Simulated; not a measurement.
## Geometry relaxation, with input and output: Ta$_{6}$HN$_{6}$ (part 3 of 3)

The same run, continued: Ta$_{6}$HN$_{6}$ (slab, 13 atoms in the cell); DFT PBEsol, scalar-relativistic, plane waves, PAW, no spin polarisation; cutoff 420 eV, 10×6×1 k-mesh, Gaussian smearing of 0.1 eV. The structure derives from an entry of the Crystallography Open Database. The input holds or restrains some coordinates. It belongs to a series of runs on one base structure; here: H put at a top N site.

Geometry of the input (Å; fractional positions):
```
2.8960  0.0000  0.0000
0.0000  5.1789  0.0000
0.0000  0.0000  27.0137
N  0.0000  0.3033  0.3147
Ta 0.5000  0.0000  0.3246
Ta 0.0000  0.5000  0.3800
N  0.0000  0.8934  0.3800
Ta 0.5000  0.0000  0.4353
N  0.0000  0.3033  0.4453
N  0.0000  0.8120  0.4828
Ta 0.5000  0.5008  0.4896
Ta 0.0000  -0.0045  0.5502
N  0.0000  0.3849  0.5436
Ta 0.5000  0.5315  0.5955
N  0.0000  0.7658  0.6132
H  0.0000  0.7658  0.6509
```

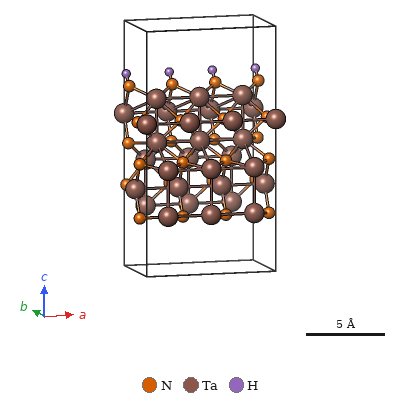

Fig. 1: The geometry at step 5 of the log (ball-and-stick view of the 3 × 1 repeat of the cell, with the vacuum cut short, seen slightly off an axis).

Output, continued
```
  k-point 23: bands = ["-65.0323", "-64.9445", "-64.7576", "-64.5321", "-64.4383", "-64.2973", "-32.1902", "-32.1409", "-31.7760", "-31.7434", "-31.7139", "-31.6851", "-31.4994", "-31.4731", "-31.3105", "-31.2788", "-31.2216", "-31.1839", "-31.1619", "-31.0738", "-31.0016", "-30.9639", "-30.9128", "-30.8629", "-12.4305", "-12.1367", "-11.8246", "-11.5981", "-11.5293", "-9.6364", "-4.2762", "-4.2006", "-4.0668", "-3.3002", "-3.2341", "-3.1578", "-3.0462", "-2.9896", "-2.8844", "-1.6660", "-1.3415", "-1.2795", "-0.8572", "-0.6843", "-0.5603", "0.3275", "0.7216", "1.3569", "1.4855", "2.0318", "2.0859", "2.7437", "2.9942", "3.3544", "3.6249", "3.9596", "5.0720", "5.5341", "6.0075", "6.2181", "6.3962", "6.5328", "7.2996", "7.3963", "7.4144", "7.6773", "7.9070", "8.0625"]
--- Relaxed structure (9 steps of the walk, 8 accepted, 0 SCFs on fresh bases) ---
  F+E_penalty+E_count = -61134.77009186 eV   max|allowed force component| = 1.015e-2 eV/Å
  atoms:
    - { symbol: N, position: [0.0, 0.30331452919999996, 0.3146554477] }
    - { symbol: Ta, position: [0.5, 0.0, 0.3246234842] }
    - { symbol: Ta, position: [0.0, 0.4999999999999999, 0.3799667753] }
    - { symbol: N, position: [0.0, 0.8933709414999997, 0.3799667753] }
    - { symbol: Ta, position: [0.5, 0.0, 0.4353100663999999] }
    - { symbol: N, position: [0.0, 0.30331452919999996, 0.445278103] }
    - { symbol: N, position: [0.0, 0.8102779267045891, 0.4827143236187167] }
    - { symbol: Ta, position: [0.5, 0.49914045839007093, 0.4900803763604161] }
    - { symbol: Ta, position: [0.0, -0.0035148519629951283, 0.5492365269011922] }
    - { symbol: N, position: [0.0, 0.38864673702478825, 0.5441935751159507] }
    - { symbol: Ta, position: [0.5, 0.5250658017260744, 0.5956584159195568] }
    - { symbol: N, position: [0.0, 0.7750128022743406, 0.6203388500790561] }
    - { symbol: H, position: [0.0, 0.9257515374194237, 0.6452812258319258] }
```

Trajectory as extended XYZ (Å, eV, eV/Å), 9 frames, from step=1 to step=9
```
13
Lattice="2.8960 0.0000 0.0000 0.0000 5.1789 0.0000 0.0000 0.0000 27.0137" Properties=species:S:1:pos:R:3:forces:R:3 step=1 energy=-61133.89633
N     0.0000    1.5708    8.5000    0.0000  -2.3176   1.2803
Ta    1.4480    0.0000    8.7693    0.0000   3.6090   1.0008
Ta    0.0000    2.5895   10.2643    0.0000  -0.6585  -1.8911
N     0.0000    4.6267   10.2643    0.0000  -0.4468  -0.2546
Ta    1.4480    0.0000   11.7593    0.0000  -0.0643   0.1709
N     0.0000    1.5708   12.0286    0.0000  -0.0453  -0.3035
N     0.0000    4.2055   13.0427    0.0000  -0.1799   0.0649
Ta    1.4480    2.5934   13.2256    0.0000  -0.0042  -0.0930
Ta    0.0000   -0.0231   14.8626    0.0000   0.9693  -0.5462
N     0.0000    1.9933   14.6859    0.0000   0.2375   0.1365
Ta    1.4480    2.7526   16.0854    0.0000  -4.0726  -1.9898
N     0.0000    3.9659   16.5635    0.0000   2.1028   1.5184
H     0.0000    3.9659   17.5835    0.0000   0.8708   0.9064
13
Lattice="2.8960 0.0000 0.0000 0.0000 5.1789 0.0000 0.0000 0.0000 27.0137" Properties=species:S:1:pos:R:3:forces:R:3 step=2 energy=-61134.44405
N     0.0000    1.5708    8.5000    0.0000  -2.3331   1.2625
Ta    1.4480    0.0000    8.7693    0.0000   3.6474   0.9778
Ta    0.0000    2.5895   10.2643    0.0000  -0.6709  -1.8575
N     0.0000    4.6267   10.2643    0.0000  -0.4438  -0.2536
Ta    1.4480    0.0000   11.7593    0.0000  -0.1329   0.1650
N     0.0000    1.5708   12.0286    0.0000  -0.0729  -0.4856
N     0.0000    4.2036   13.0499    0.0000   0.0238  -0.0538
Ta    1.4480    2.5958   13.2131    0.0000   0.0519   0.3099
Ta    0.0000   -0.0055   14.8652    0.0000  -0.4321   0.3041
N     0.0000    1.9937   14.6655    0.0000   0.3958   0.2060
Ta    1.4480    2.6198   16.0960    0.0000  -0.7685  -1.0738
N     0.0000    3.9724   16.6259    0.0000   0.1214   1.1963
H     0.0000    4.1433   17.6607    0.0000   0.6131  -0.6959
13
Lattice="2.8960 0.0000 0.0000 0.0000 5.1789 0.0000 0.0000 0.0000 27.0137" Properties=species:S:1:pos:R:3:forces:R:3 step=3 energy=-61134.58508
N     0.0000    1.5708    8.5000    0.0000  -2.3306   1.2581
Ta    1.4480    0.0000    8.7693    0.0000   3.6682   0.9753
Ta    0.0000    2.5895   10.2643    0.0000  -0.7118  -1.7886
N     0.0000    4.6267   10.2643    0.0000  -0.4571  -0.2461
Ta    1.4480    0.0000   11.7593    0.0000  -0.1825   0.2232
N     0.0000    1.5708   12.0286    0.0000  -0.0819  -0.4762
N     0.0000    4.1982   13.0542    0.0000   0.0784   0.0073
Ta    1.4480    2.5907   13.2280    0.0000  -0.0416  -0.0610
Ta    0.0000   -0.0510   14.8949    0.0000  -0.3700   0.0843
N     0.0000    1.9627   14.6599    0.0000   0.1924  -0.1603
Ta    1.4480    2.5514   16.0617    0.0000   0.5148   0.2925
N     0.0000    3.9432   16.6651    0.0000  -0.0724   1.4909
H     0.0000    4.3382   17.6628    0.0000  -0.2058  -1.5992
13
Lattice="2.8960 0.0000 0.0000 0.0000 5.1789 0.0000 0.0000 0.0000 27.0137" Properties=species:S:1:pos:R:3:forces:R:3 step=4 energy=-61134.66222
N     0.0000    1.5708    8.5000    0.0000  -2.3273   1.2599
Ta    1.4480    0.0000    8.7693    0.0000   3.6609   0.9839
Ta    0.0000    2.5895   10.2643    0.0000  -0.7098  -1.7985
N     0.0000    4.6267   10.2643    0.0000  -0.4538  -0.2431
Ta    1.4480    0.0000   11.7593    0.0000  -0.1707   0.2515
N     0.0000    1.5708   12.0286    0.0000  -0.0750  -0.4272
N     0.0000    4.2003   13.0567    0.0000   0.0417   0.0397
Ta    1.4480    2.5892   13.2298    0.0000  -0.0370   0.1808
Ta    0.0000   -0.0564   14.8999    0.0000  -0.0483  -0.1749
N     0.0000    1.9734   14.6739    0.0000   0.0576  -0.0362
Ta    1.4480    2.5752   16.0922    0.0000   0.3607  -0.0479
N     0.0000    3.9553   16.6858    0.0000   0.2403   1.3649
H     0.0000    4.5188   17.5950    0.0000  -0.5411  -1.3496
13
Lattice="2.8960 0.0000 0.0000 0.0000 5.1789 0.0000 0.0000 0.0000 27.0137" Properties=species:S:1:pos:R:3:forces:R:3 step=5 energy=-61134.71260
N     0.0000    1.5708    8.5000    0.0000  -2.2899   1.2895
Ta    1.4480    0.0000    8.7693    0.0000   3.6530   0.9772
Ta    0.0000    2.5895   10.2643    0.0000  -0.7095  -1.8614
N     0.0000    4.6267   10.2643    0.0000  -0.4644  -0.2735
Ta    1.4480    0.0000   11.7593    0.0000  -0.0985   0.1976
N     0.0000    1.5708   12.0286    0.0000  -0.0345  -0.3383
N     0.0000    4.2004   13.0366    0.0000   0.0181   0.1506
Ta    1.4480    2.5869   13.2382    0.0000   0.1175  -0.0960
Ta    0.0000   -0.0034   14.8449    0.0000  -0.2234   0.0663
N     0.0000    2.0391   14.7019    0.0000  -0.3481  -0.2326
Ta    1.4480    2.6971   16.0784    0.0000   0.6082   0.5174
N     0.0000    3.9990   16.7846    0.0000  -1.5064  -1.6330
H     0.0000    4.6896   17.4910    0.0000   1.2780   1.2358
13
Lattice="2.8960 0.0000 0.0000 0.0000 5.1789 0.0000 0.0000 0.0000 27.0137" Properties=species:S:1:pos:R:3:forces:R:3 step=6 energy=-61134.76621
N     0.0000    1.5708    8.5000    0.0000  -2.2833   1.2963
Ta    1.4480    0.0000    8.7693    0.0000   3.6428   0.9840
Ta    0.0000    2.5895   10.2643    0.0000  -0.7192  -1.8676
N     0.0000    4.6267   10.2643    0.0000  -0.4661  -0.2600
Ta    1.4480    0.0000   11.7593    0.0000  -0.1314   0.1840
N     0.0000    1.5708   12.0286    0.0000  -0.0692  -0.3262
N     0.0000    4.1913   13.0387    0.0000   0.0302  -0.0543
Ta    1.4480    2.5841   13.2401    0.0000  -0.0319  -0.0059
Ta    0.0000   -0.0214   14.8313    0.0000   0.0943   0.0676
N     0.0000    2.0116   14.7055    0.0000  -0.0233  -0.0765
Ta    1.4480    2.7242   16.0889    0.0000  -0.1682  -0.0783
N     0.0000    4.0226   16.7417    0.0000  -0.0030   0.1144
H     0.0000    4.7555   17.4611    0.0000   0.1265   0.0236
13
Lattice="2.8960 0.0000 0.0000 0.0000 5.1789 0.0000 0.0000 0.0000 27.0137" Properties=species:S:1:pos:R:3:forces:R:3 step=7 energy=-61134.76929
N     0.0000    1.5708    8.5000    0.0000  -2.2834   1.2941
Ta    1.4480    0.0000    8.7693    0.0000   3.6430   0.9865
Ta    0.0000    2.5895   10.2643    0.0000  -0.7168  -1.8688
N     0.0000    4.6267   10.2643    0.0000  -0.4664  -0.2628
Ta    1.4480    0.0000   11.7593    0.0000  -0.0991   0.1908
N     0.0000    1.5708   12.0286    0.0000  -0.0571  -0.3433
N     0.0000    4.1964   13.0409    0.0000   0.0021  -0.0448
Ta    1.4480    2.5860   13.2379    0.0000  -0.0181   0.0205
Ta    0.0000   -0.0172   14.8349    0.0000   0.0280   0.0077
N     0.0000    2.0125   14.7016    0.0000   0.0403  -0.0123
Ta    1.4480    2.7302   16.0888    0.0000  -0.0307   0.0535
N     0.0000    4.0236   16.7606    0.0000   0.0078  -0.0095
H     0.0000    4.8137   17.4251    0.0000  -0.0501  -0.0108
13
Lattice="2.8960 0.0000 0.0000 0.0000 5.1789 0.0000 0.0000 0.0000 27.0137" Properties=species:S:1:pos:R:3:forces:R:3 step=8 energy=-61134.76881 accepted=F
N     0.0000    1.5708    8.5000    0.0000  -2.2819   1.2923
Ta    1.4480    0.0000    8.7693    0.0000   3.6445   0.9934
Ta    0.0000    2.5895   10.2643    0.0000  -0.7293  -1.8633
N     0.0000    4.6267   10.2643    0.0000  -0.4626  -0.2590
Ta    1.4480    0.0000   11.7593    0.0000  -0.1131   0.1787
N     0.0000    1.5708   12.0286    0.0000  -0.0491  -0.3286
N     0.0000    4.1958   13.0382    0.0000  -0.0240   0.0699
Ta    1.4480    2.5832   13.2421    0.0000  -0.0095  -0.0376
Ta    0.0000   -0.0288   14.8418    0.0000  -0.0358   0.0081
N     0.0000    2.0035   14.6984    0.0000   0.0017   0.0929
Ta    1.4480    2.6932   16.1012    0.0000   0.0676  -0.1308
N     0.0000    3.9906   16.7620    0.0000  -0.0077  -0.0097
H     0.0000    4.7729   17.4340    0.0000  -0.0008  -0.0064
13
Lattice="2.8960 0.0000 0.0000 0.0000 5.1789 0.0000 0.0000 0.0000 27.0137" Properties=species:S:1:pos:R:3:forces:R:3 step=9 energy=-61134.77009
N     0.0000    1.5708    8.5000    0.0000  -2.2839   1.2931
Ta    1.4480    0.0000    8.7693    0.0000   3.6440   0.9881
Ta    0.0000    2.5895   10.2643    0.0000  -0.7192  -1.8677
N     0.0000    4.6267   10.2643    0.0000  -0.4646  -0.2624
Ta    1.4480    0.0000   11.7593    0.0000  -0.1065   0.1881
N     0.0000    1.5708   12.0286    0.0000  -0.0561  -0.3405
N     0.0000    4.1964   13.0399    0.0000  -0.0009  -0.0036
Ta    1.4480    2.5850   13.2389    0.0000   0.0066  -0.0040
Ta    0.0000   -0.0182   14.8369    0.0000  -0.0089  -0.0030
N     0.0000    2.0128   14.7007    0.0000   0.0032   0.0021
Ta    1.4480    2.7193   16.0909    0.0000  -0.0101   0.0058
N     0.0000    4.0137   16.7576    0.0000   0.0058   0.0055
H     0.0000    4.7944   17.4314    0.0000  -0.0093  -0.0015
```

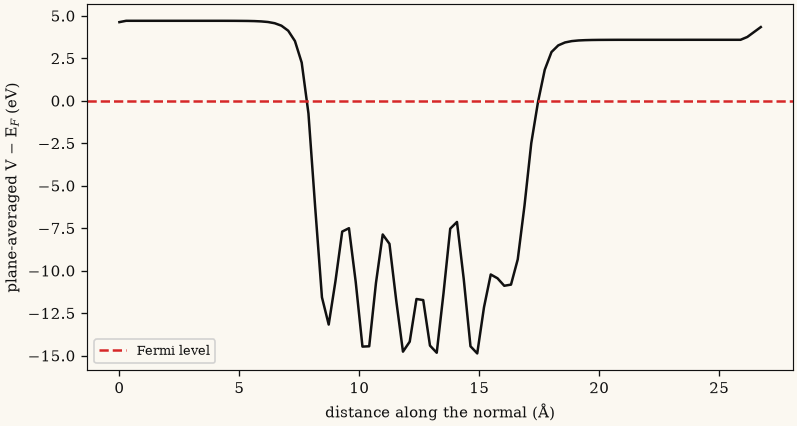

Fig. 2: Plane average of the electrostatic potential energy of an electron across the cell, from the Fermi level. The vacuum level lies 3.59 eV above the Fermi level on the upper side and 4.71 eV on the lower.

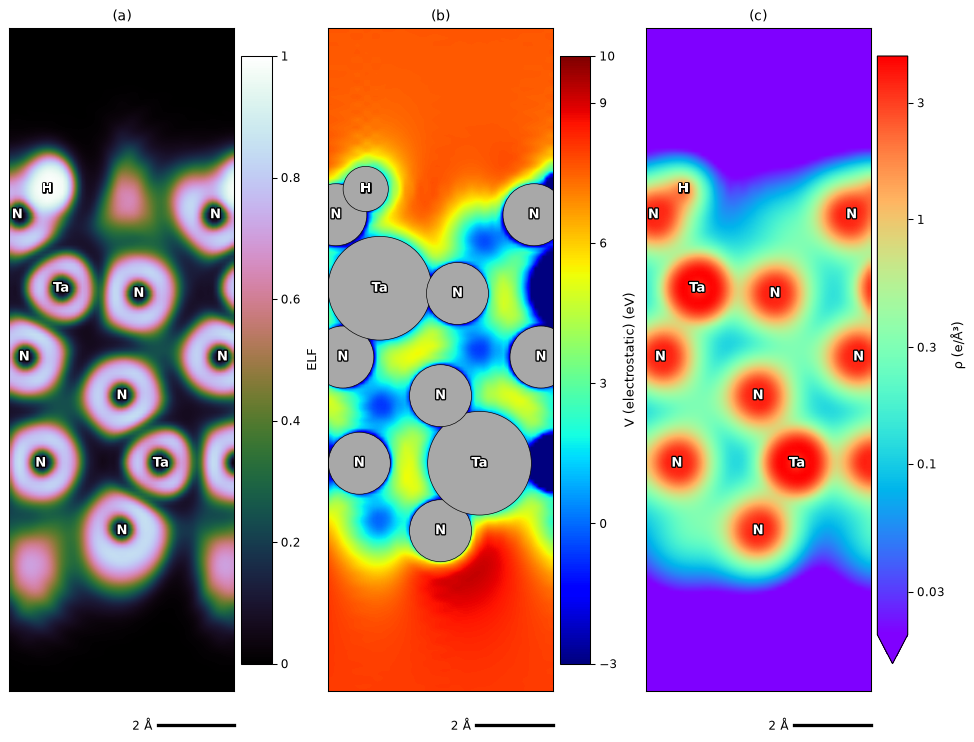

Fig. 3: (a) electron localisation function; (b) electrostatic potential energy of an electron; (c) valence electron density on the (100) plane of the calculation cell, a cut from vacuum to vacuum. Grey discs, where drawn, cover atomic cores. Atoms in the plane: N, Ta and H. Ta–N (2.04 Å): ρ is about 0.89 e/Å³ halfway; the ELF peaks at about 0.85 in the valence shell of N, 0.6 Å from its nucleus, and drops to about 0.30 between the two atoms. Ta–N (2.24 Å): the density is about 0.54 e/Å³ at the midpoint; the ELF is about 0.25 at the midpoint (no shared pair; the contact is polar). The density dies away to nearly zero in the vacuum. The strong features right at Ta lie inside the PAW spheres (semicore, d or f shells) and say nothing about bonding. In a PAW calculation such maps are meaningful between the atoms, not at the nuclei.

Summary

| quantity | value |
| --- | --- |
| outcome | converged under the restraints of the input |
| electrons treated | 109 |
| free energy | −61134.7701 eV |
| work function, top face | 3.59 eV |
| work function, bottom face | 4.71 eV |
| Fermi energy | 3.673 eV |
| gap on the k-point mesh | none (metallic) |
| final volume | 405.15 Å³ |
| work function (upper face) | 3.59 eV |
| largest force (length of the vector) at the end, held atoms and coordinates included | 3.776 eV/Å |
| hardware | 2 threads of Intel Xeon (Granite Rapids), 192 GiB of memory available, shared host |
| wall time | 3 min (CPU time 5.9 min) |
| peak memory | 0.97 GiB |

Notes

The program warns: the exchange-correlation potential is rough where the density is thin. Spin–orbit coupling is left out, which matters for Ta. The cell holds an odd number of electrons but the run has no spin polarisation.
